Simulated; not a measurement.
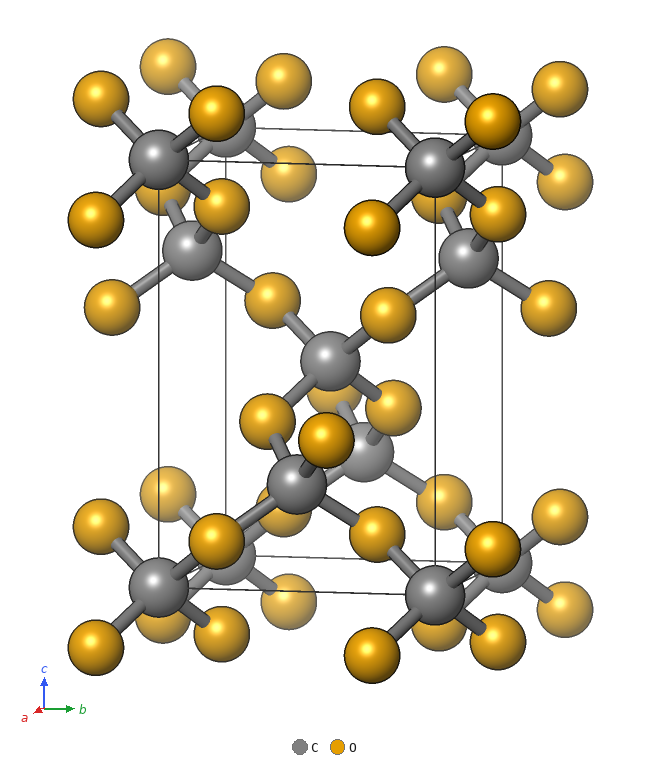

We look at a ball-and-stick model of the crystal slightly off an axis. The parallelepiped is the conventional unit cell. Atoms of adjacent cells appear where they bond to atoms in the box.

A stick is drawn for C–O up to 1.65 Å (cut-off distances).

The composition is CO$_{2}$.

### What lies around C?

Each C has four O in a distorted tetrahedral arrangement.

### Describe the coordination of O.

Each O has two C in a bent arrangement.

### Is the bonded network molecular, chain-like, layered or three-dimensional?

The bonds build a three-dimensional framework.

The structure comes from a structure listed in the Materials Project. The structure drawn was relaxed with the program, DFT PBEsol, scalar-relativistic, plane waves, PAW.

Run time: a run of the PBEsol cell relaxation behind this took 24 s (wall time) on 2 threads of Intel Xeon Platinum 8259CL (Skylake/Cascade Lake). Shared host; development build.
